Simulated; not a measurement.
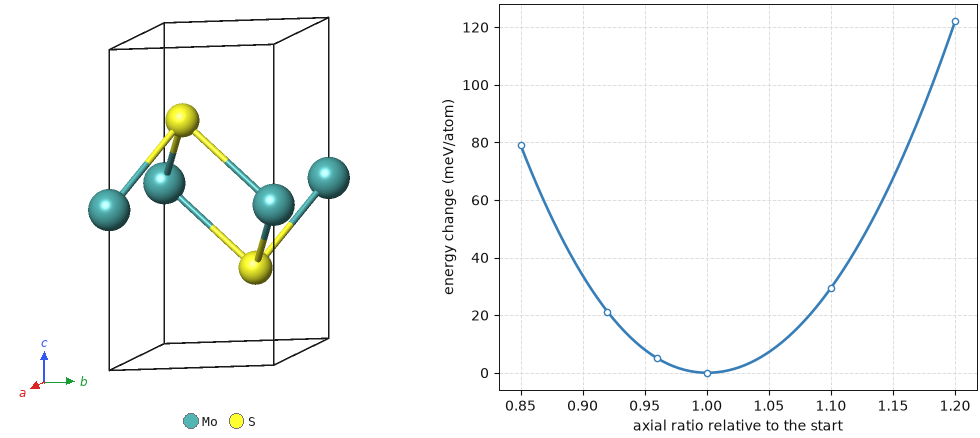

Calculation: deformation of a crystal at fixed volume, lengths along the axis scaled against those across it, fractional coordinates fixed, by plane-wave density functional theory with PAW datasets, free energies less that of the undisturbed cell; scalar-relativistic. Level: r2SCAN, no spin polarisation.

```tsv
setting	value
wave cutoff	500 eV
k mesh	18×18×8
occupations	Gaussian
smearing width	0.15 eV
k shift	(0, 0, 0) (mesh steps)
start	relaxed
path	axial
axis direction	(0, 0, 1) (Cartesian unit vector)
```

Structure:
```yaml
crystal:
  lattice:
    - [3.22624, 0.00000, 0.00000]
    - [-1.61312, 2.79400, 0.00000]
    - [0.00000, 0.00000, 6.27376]
  atoms:
    - { symbol: Mo, position: [0.00000, 0.00000, 0.50000] }
    - { symbol: S, position: [0.33333, 0.66667, 0.25340] }
    - { symbol: S, position: [0.66667, 0.33333, 0.74660] }
```

Caption: Energy change against relative axial ratio for MoS₂, space group P-3m1 (No. 164). The cell is drawn beside the plot.

The energy change is 79 meV/atom at relative axial ratio 0.85 and 122 meV/atom at 1.20; the lowest computed point is at relative axial ratio 1.00 (0 meV/atom).

Caveats: the atomic fractions, and in a volume scan the shape, are frozen while scaling, which makes layered, chain and framework solids too stiff.

Timing: 6 of the runs behind this (r2SCAN single point; inputs of 3 atoms) took 51 to 71 s of wall time each (median 57 s), on one thread of Intel Xeon at 2.5 GHz (Skylake/Cascade Lake). Launch command: `dft run input.yaml --threads 1 --pin off --max-ram 2560MiB --backend cpu --events-out ev --progress --plain --runs-dir out`. The hosts were shared with other jobs. The program was a development build.
